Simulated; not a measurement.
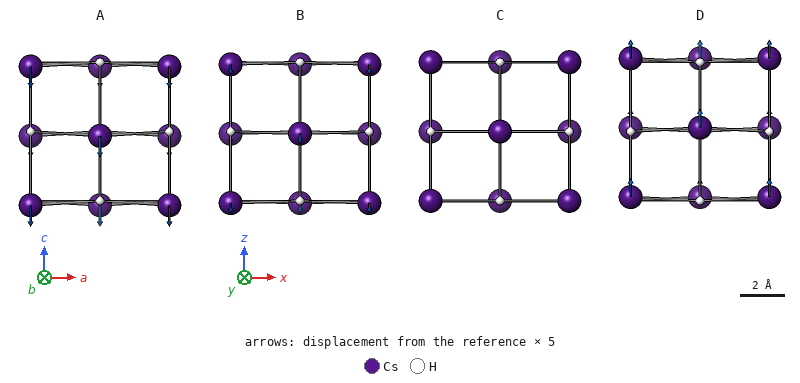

Solid CsH (Fm-3m): the whole Cs sublattice is shifted rigidly, along Cartesian [0 0 1], all else fixed. Style: ball-and-stick. Shown: the conventional cell (4 times the calculation's cell), along the b axis. Blue arrows: displacements from the reference. Lengths and directions refer to the drawn axes.

Computed with an electronic-structure code, DFT LDA, scalar-relativistic, plane waves, PAW. Set-up: plane-wave cutoff 420 eV; k-point mesh 8 × 8 × 8; occupations gaussian; smearing width 0.05 eV; no spin polarisation. Energies (free energies at the smearing named) are counted from the cell as listed in its source, which wasn't relaxed.

> Order these geometries by energy, lowest first.

Lowest first: C (the displacement 0.00 Å, 0.0 meV/cell), B (the displacement −0.10 Å, 2.3 meV/cell), D (the displacement 0.175 Å, 7.2 meV/cell), A (the displacement −0.20 Å, 9.6 meV/cell). Over the whole scan: the lowest computed point lies at the displacement 0.00 Å (0.0 meV/cell). The end points stand at 9.6 meV/cell (−0.20 Å) and 9.6 meV/cell (0.20 Å). A fit over the points gives a curvature at zero of about 0.45 eV/Å² per cell. The well is symmetric. At the highest point the shortest interatomic distance is 2.99 Å, against 3.19 Å in the reference. The distortion takes the space group from Fm-3m to I4mm.

Timing: 9 of the runs behind this (LDA single point; inputs of 2 atoms) took 1.5 to 2.8 s of wall time each (median 2 s), on one thread of Arm Neoverse V1 (where recorded). Launch command of the longest: `dft run input.yaml --threads 1 --pin off --max-ram 1228MiB --backend cpu --events-out ev --progress --plain --runs-dir out`. Some hosts were shared, and the program was a development build.
